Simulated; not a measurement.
Field-gradient calculation of FeS₂ (part 1 of 2)

System: FeS₂ (Pnnm, 6 atoms in the cell).
Method: DFT, PBE, plane waves, PAW, Ueff = 8 eV on Fe d, spin-polarised.

The structure derives from an entry of the Crystallography Open Database. Figures and captions count atoms from 1; the log counts them from 0 in places.

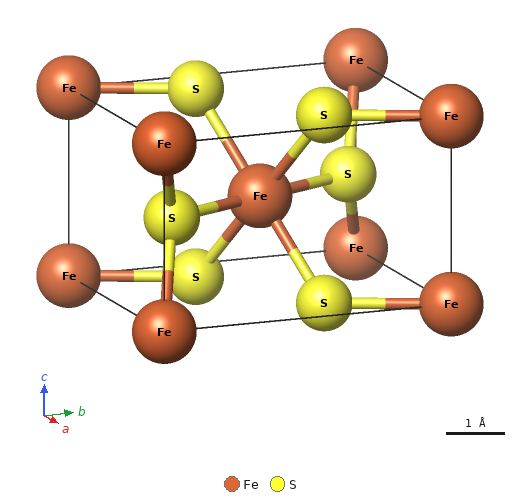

The input geometry (ball-and-stick view of the cell of the calculation, seen slightly off an axis). Near neighbours in the crystal (not all of them lie inside the picture): Fe has 6 S at 2.21 to 2.24 Å; S has 3 Fe at 2.21 to 2.24 Å and 1 S at 2.25 Å.

Input file:
```yaml
crystal:
  lattice:
    - [4.44, 0.0, 0.0]
    - [0.0, 5.39, 0.0]
    - [0.0, 0.0, 3.37]
  atoms:
    - { symbol: Fe, position: [0.0, 0.0, 0.0], spin: 3.0 }
    - { symbol: Fe, position: [0.5, 0.5, 0.5], spin: 3.0 }
    - { symbol: S, position: [0.203, 0.375, 0.0] }
    - { symbol: S, position: [0.297, 0.875, 0.5] }
    - { symbol: S, position: [0.797, 0.625, 0.0] }
    - { symbol: S, position: [0.703, 0.125, 0.5] }
magnetization:
  spin_polarized: true
kpoints:
  mp_grid: { grid: [10, 8, 13] }
scf:
  occupations: { method: fermi_dirac, width: 0.05 }
hamiltonian:
  xc: pbe
  pseudopotentials: { kind: paw }
  hubbard: { sites: [{ species: Fe, l: d, u_eff: 8.0 }], double_counting: fll }
output:
  forces: true
  stress: true
  populations: true
  efg:
    quadrupole_moments_barn: { Fe: 0.16, S: -0.0694 }
    contact_densities: true
```

Run as:
```bash
dft run input.yaml --threads 4 --pin off --max-ram 10240MiB --backend cpu --events-out ev --progress --plain --runs-dir out
```

Output:
```
Fe: projections on atomic orbitals take those of the free atom [Ne] 3s2 3p6 3d6 4s2, of charge +0.00 (hamiltonian.pseudopotentials.projection_atoms); the dataset's partial waves leave at most 1.1e-6 of an orbital's norm unspanned inside its sphere
S: projections on atomic orbitals take those of the free atom [Ne] 3s2 3p4, of charge +0.00 (hamiltonian.pseudopotentials.projection_atoms); the dataset's partial waves leave at most 1.6e-7 of an orbital's norm unspanned inside its sphere
Engine: dft, x86_64-unknown-linux-gnu
Pseudopotentials: kind: paw
Pseudopotential: Fe, paw, valence charge 16, recommended cutoff 420 eV (normal), Fe.paw
Pseudopotential: S, paw, valence charge 6, recommended cutoff 420 eV (normal), S.paw
Functional definition: PBE
  parameter kappa = 0.804
  parameter beta = 0.06672455060314922
  exchange = pbe_x(kappa = kappa, mu = beta*pi^2/3)
  correlation = pbe_c(beta = beta)
Crystal: 6 atoms, lattice volume = 80.649 Å³
Basis set: ecut = 420 eV, 1587 PW (Γ), exchange–correlation on 60×80×48 points (8 copies of the dense FFT grid, shifted against one another)
Bands: 38, of which v1, the nominal top of the filled ones, is band 28 counted from 1 (27 counted from 0)
Symmetry: 8 space group operations
Space group: Pnnm (ITA 58), of the structure as read, at distance tolerance 4.3e-5 Å
Magnetic group: BNS 58.393 (UNI 491), of the structure as read, at distance tolerance 4.3e-5 Å
k-points: 210 of 1040
Non-local potential: Fe, projectors of the file, l = 0: 3, l = 1: 2, l = 2: 3, l = 3: 1
Non-local potential: S, projectors of the file, l = 0: 2, l = 1: 2, l = 2: 2
PAW form: soft (Blöchl's): semilocal exchange-correlation on the pseudo side does not see the compensation charge
PAW one-centre angular grid: Fe, 590 points (default); XC on 64 Gauss nodes
PAW one-centre angular grid: S, 110 points (default); XC on 64 Gauss nodes
Initial density: superposition of atomic densities (chi_scale 0.1, normalization cell, long waves kept (reshape's long-wave potential 0.00 eV rms))
Starting moments: Σ|m| = 6 μB on 2 of 6 sites
Initial wavefunctions: pseudopotential atomic-orbital guess
Functional: x = pbe(κ = 0.804, μ = 0.2195149727645171), c = pbe(β = 0.06672455060314922)
SCF iter   1: F=—  HF=-12558.216969 eV  |F-HF|=—  |Δ(HF+E_count)|=         —  Δρ=4.55e-2 (↑4.55e-2 ↓4.25e-2)  dr2=7.55e0  dr2_m=1.55e-1  M=5.246 μB ∫|m|=5.821 μB  β_m=1.00  ethr=3.10e-3  ⟨swp⟩=6.8  Hψ=66624  notcnv=0  defer=28
preconditioner: auto → Kerker (q_TF=auto, 2.567 Å⁻¹)  [metal: Δε(μ)=0.002 eV  Ē_g=10.459 eV  σ=0.050 eV  W_gap=0.01  n_scr=20 (ndim 8)  ℏωp=26.2 eV  f_vac=0.000  D(μ)=8.02/eV (n_scr^D=110)]
spin=Collinear: Kerker preconditioning applied to the charge; magnetization (m = ρ↑ − ρ↓) channel mixes plain (no charge-response kernel on spin).
SCF iter   2: F=—  HF=-12558.149004 eV  |F-HF|=—  |Δ(HF+E_count)|=   6.80e-2  Δρ=3.71e-2 (↑2.73e-2 ↓3.71e-2)  dr2=1.26e0  dr2_m=3.56e-1  M=5.772 μB ∫|m|=6.578 μB  β_m=1.00  ethr=3.10e-3  ⟨swp⟩=3.0  Hψ=31884  notcnv=0  defer=1123
SCF iter   3: F=—  HF=-12558.491274 eV  |F-HF|=—  |Δ(HF+E_count)|=   3.42e-1  Δρ=2.18e-2 (↑1.68e-2 ↓2.18e-2)  dr2=9.36e-1  dr2_m=2.19e-2  M=5.597 μB ∫|m|=6.532 μB  β_m=0.30  ethr=2.25e-3  ⟨swp⟩=2.0  Hψ=18519  notcnv=0  defer=1092
SCF iter   4: F=—  HF=-12559.034245 eV  |F-HF|=—  |Δ(HF+E_count)|=   5.43e-1  Δρ=2.53e-2 (↑1.12e-2 ↓2.53e-2)  dr2=6.40e-1  dr2_m=1.27e-1  M=6.082 μB ∫|m|=6.969 μB  β_m=1.00  ethr=1.67e-3  ⟨swp⟩=3.2  Hψ=29248  notcnv=0  defer=1082
SCF iter   5: F=—  HF=-12559.340490 eV  |F-HF|=—  |Δ(HF+E_count)|=   3.06e-1  Δρ=9.47e-3 (↑6.01e-3 ↓9.47e-3)  dr2=6.36e-2  dr2_m=1.51e-2  M=6.082 μB ∫|m|=6.850 μB  β_m=0.30  ethr=1.14e-3  ⟨swp⟩=2.3  Hψ=21801  notcnv=0  defer=1026
SCF iter   6: F=—  HF=-12559.761088 eV  |F-HF|=—  |Δ(HF+E_count)|=   4.21e-1  Δρ=1.08e-2 (↑2.30e-3 ↓1.08e-2)  dr2=5.09e-2  dr2_m=2.27e-2  M=6.117 μB ∫|m|=6.781 μB  β_m=0.30  ethr=1.14e-4  ⟨swp⟩=2.5  Hψ=28638  notcnv=0  defer=1019
Mixer restart at iter 6: flushing history
spin-set hold released at iteration 6 (site moments contracting): the magnetisation degrees of freedom join the quasi-Newton model from the next iteration; the mixer history was flushed
SCF iter   7: F=—  HF=-12560.052276 eV  |F-HF|=—  |Δ(HF+E_count)|=   2.91e-1  Δρ=1.00e-2 (↑2.56e-3 ↓1.00e-2)  dr2=2.66e-2  dr2_m=2.12e-2  M=6.267 μB ∫|m|=6.847 μB  β_m=0.65  ethr=9.09e-5  ⟨swp⟩=2.3  Hψ=23316  notcnv=0  defer=1024
SCF iter   8: F=—  HF=-12560.585156 eV  |F-HF|=—  |Δ(HF+E_count)|=   5.33e-1  Δρ=8.57e-3 (↑6.80e-3 ↓8.57e-3)  dr2=2.51e-2  dr2_m=2.79e-2  M=6.644 μB ∫|m|=7.010 μB  β_m=0.82  ethr=4.75e-5  ⟨swp⟩=2.2  Hψ=32307  notcnv=0  defer=1030
SCF iter   9: F=—  HF=-12560.787101 eV  |F-HF|=—  |Δ(HF+E_count)|=   2.02e-1  Δρ=6.86e-3 (↑3.55e-3 ↓6.86e-3)  dr2=7.26e-2  dr2_m=3.45e-3  M=6.963 μB ∫|m|=7.213 μB  β_m=0.82  ethr=4.48e-5  ⟨swp⟩=2.7  Hψ=34892  notcnv=0  defer=984
SCF iter  10: F=—  HF=-12560.775179 eV  |F-HF|=—  |Δ(HF+E_count)|=   1.19e-2  Δρ=2.44e-3 (↑1.29e-3 ↓2.44e-3)  dr2=2.93e-3  dr2_m=1.88e-3  M=6.982 μB ∫|m|=7.213 μB  β_m=0.91  ethr=4.48e-5  ⟨swp⟩=2.4  Hψ=31092  notcnv=0  defer=999
SCF iter  11: F=—  HF=-12560.782629 eV  |F-HF|=—  |Δ(HF+E_count)|=   7.45e-3  Δρ=2.02e-3 (↑4.19e-4 ↓2.02e-3)  dr2=2.82e-3  dr2_m=8.79e-4  M=7.084 μB ∫|m|=7.271 μB  β_m=0.95  ethr=5.23e-6  ⟨swp⟩=2.1  Hψ=30355  notcnv=0  defer=996
SCF iter  12: F=—  HF=-12560.784252 eV  |F-HF|=—  |Δ(HF+E_count)|=   1.62e-3  Δρ=5.74e-4 (↑1.26e-4 ↓5.74e-4)  dr2=2.39e-4  dr2_m=5.74e-5  M=7.061 μB ∫|m|=7.257 μB  β_m=0.98  ethr=5.04e-6  ⟨swp⟩=2.1  Hψ=22626  notcnv=0  defer=940
SCF iter  13: F=—  HF=-12560.784523 eV  |F-HF|=—  |Δ(HF+E_count)|=   2.71e-4  Δρ=2.13e-4 (↑4.84e-5 ↓2.13e-4)  dr2=2.80e-5  dr2_m=6.58e-6  M=7.053 μB ∫|m|=7.253 μB  β_m=0.99  ethr=4.26e-7  ⟨swp⟩=2.4  Hψ=27407  notcnv=0  defer=926
SCF iter  14: F=—  HF=-12560.784738 eV  |F-HF|=—  |Δ(HF+E_count)|=   2.15e-4  Δρ=1.96e-4 (↑3.71e-5 ↓1.96e-4)  dr2=2.64e-5  dr2_m=6.11e-6  M=7.055 μB ∫|m|=7.254 μB  β_m=0.99  ethr=5.00e-8  ⟨swp⟩=2.5  Hψ=28473  notcnv=0  defer=918
SCF iter  15: F=—  HF=-12560.784946 eV  |F-HF|=—  |Δ(HF+E_count)|=   2.08e-4  Δρ=2.44e-4 (↑4.01e-5 ↓2.44e-4)  dr2=4.16e-5  dr2_m=1.15e-5  M=7.056 μB ∫|m|=7.254 μB  β_m=1.00  ethr=4.72e-8  ⟨swp⟩=2.5  Hψ=28501  notcnv=0  defer=916
SCF iter  16: F=—  HF=-12560.785123 eV  |F-HF|=—  |Δ(HF+E_count)|=   1.77e-4  Δρ=1.69e-4 (↑6.02e-5 ↓1.69e-4)  dr2=8.49e-6  dr2_m=8.08e-6  M=7.053 μB ∫|m|=7.253 μB  β_m=1.00  ethr=4.72e-8  ⟨swp⟩=2.5  Hψ=28813  notcnv=0  defer=914
SCF iter  17: F=—  HF=-12560.785247 eV  |F-HF|=—  |Δ(HF+E_count)|=   1.24e-4  Δρ=1.18e-4 (↑2.96e-5 ↓1.18e-4)  dr2=7.08e-6  dr2_m=2.19e-6  M=7.050 μB ∫|m|=7.251 μB  β_m=0.69  ethr=1.52e-8  ⟨swp⟩=2.6  Hψ=28878  notcnv=0  defer=914
SCF iter  18: F=—  HF=-12560.785353 eV  |F-HF|=—  |Δ(HF+E_count)|=   1.06e-4  Δρ=5.48e-5 (↑2.78e-5 ↓5.48e-5)  dr2=2.02e-6  dr2_m=6.54e-7  M=7.049 μB ∫|m|=7.250 μB  β_m=1.00  ethr=1.26e-8  ⟨swp⟩=3.1  Hψ=33118  notcnv=0  defer=917
SCF iter  19: F=—  HF=-12560.785381 eV  |F-HF|=—  |Δ(HF+E_count)|=   2.83e-5  Δρ=2.46e-5 (↑1.40e-5 ↓2.46e-5)  dr2=7.94e-7  dr2_m=9.11e-8  M=7.048 μB ∫|m|=7.250 μB  β_m=1.00  ethr=3.62e-9  ⟨swp⟩=3.5  Hψ=35794  notcnv=0  defer=915
SCF iter  20: F=—  HF=-12560.785382 eV  |F-HF|=—  |Δ(HF+E_count)|=   1.01e-6  Δρ=1.42e-5 (↑8.36e-6 ↓1.42e-5)  dr2=3.47e-7  dr2_m=1.08e-8  M=7.047 μB ∫|m|=7.249 μB  β_m=0.91  ethr=1.42e-9  ⟨swp⟩=2.3  Hψ=24339  notcnv=0  defer=916
SCF iter  21: F=-12560.785382 eV  HF=-12560.785382 eV  |F-HF|=1.40e-8  |Δ(HF+E_count)|=   4.62e-9  Δρ=2.89e-6 (↑1.36e-6 ↓2.89e-6)  dr2=8.21e-9  dr2_m=1.26e-9  M=7.047 μB ∫|m|=7.249 μB  ethr=1.79e-10  ⟨swp⟩=7.2  Hψ=69452  notcnv=0
SCF 1 converged in 21 iterations: F = -12560.785382 eV  dr2 = 8.21e-9
  greatest PAW one-centre occupation: 1.004 electrons in one spin orbital (limit 2), on the Fe atom at site 1 (counted from 0), in its partial waves of l = 1
Symmetry: 4 space group operations
k-points: 318 of 1040
Initial density: read from a saved state, or passed on in memory by an earlier SCF of this step, an earlier step, the calling program or the single point that the run made first
Starting moments: Σ|m| = 6 μB on 2 of 6 sites; this step starts from the density that it was given
Initial wavefunctions: those read from a saved state, or passed on in memory by an earlier step or the calling program
iter 1 solved again at ethr=1.46e-11 eV; its pass at ethr=1.79e-6 eV (dr2=8.20e-9 eV) is discarded
```

Run time: the run behind this (6 atoms in its input) took 2.4 min of wall time on 4 threads of Intel Xeon Platinum 8259CL (Skylake/Cascade Lake), with a peak memory of 4.9 GiB. The host was shared with other jobs. The program was a development build.
